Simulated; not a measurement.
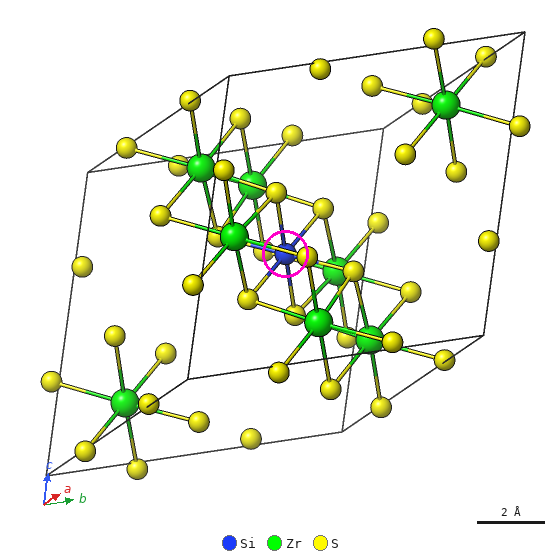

Structure drawing (ball-and-stick), viewed from a general direction. The supercell is outlined; an atom on or near a face, edge or corner is repeated at each equivalent position. The host is ZrS2, in a cell of 27 sites, and the cell carries a charge of +1. A ring marks the defect's site.

> Spot the defect.

Silicon on a zirconium site (a substitutional impurity). It is bonded to six S in an octahedral arrangement at about 2.4 Å. Not all metal-metal contacts are counted.

Computational set-up: unnamed code, DFT PBE, scalar-relativistic, plane waves, PAW, E_cut = 420 eV, k-grid 2×2×2, Gaussian smearing of 0.01 eV, collinear spins.

> Does the cell have a net magnetic moment?

No net moment.

The atoms were relaxed in the host's cell with the program, DFT PBE, scalar-relativistic, plane waves, PAW.

The PBE relaxation behind this (27 atoms in its input) took 93 s of wall time on 4 threads of Intel Xeon Platinum 8488C (Sapphire Rapids), with a peak memory of 2.3 GiB. The machine was shared, so the time is rough. The program was a development build.
